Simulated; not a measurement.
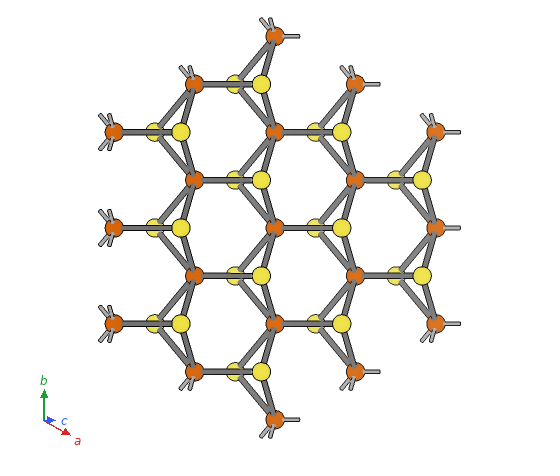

A cut-out of a periodic net derived from a crystal structure. Nodes are coloured by topological kind. One layer is drawn. Edges to nodes outside the piece are drawn as stubs.

> Classify the net: periodicity, connectivity, name.

A binodal (3,6)-connected, two-periodic (layers) net. It is the net of the trigonal-prismatic layers of 2H-MoS2.

> Give point symbol and coordination sequence of each kind of node.

3-connected node: 4^3, sequence 3, 13, 9, 24, 15, 36; 6-connected node: 4^3.6^12, sequence 6, 6, 18, 12, 30, 18.

The net was derived as follows. Te2W (space group P6_3/mmc, No. 194). Coordinates: the geometry relaxed at fixed volume with the program, DFT PBE+D3(BJ), scalar-relativistic, plane waves, PAW. Bonds are taken as Te–W below 3 Å. Atoms with one bond or none are removed and atoms with two bonds are replaced by edges, until no such atom is left. Te is a 3-connected node; W is a 6-connected node, in the ratio 2:1.

Time and hardware: the PBE+D3(BJ) fixed-volume relaxation behind this (6 atoms in its input) took 67 s of wall time on one thread of Arm Neoverse V1. The host was shared, so the time is rough. The program was a development build.
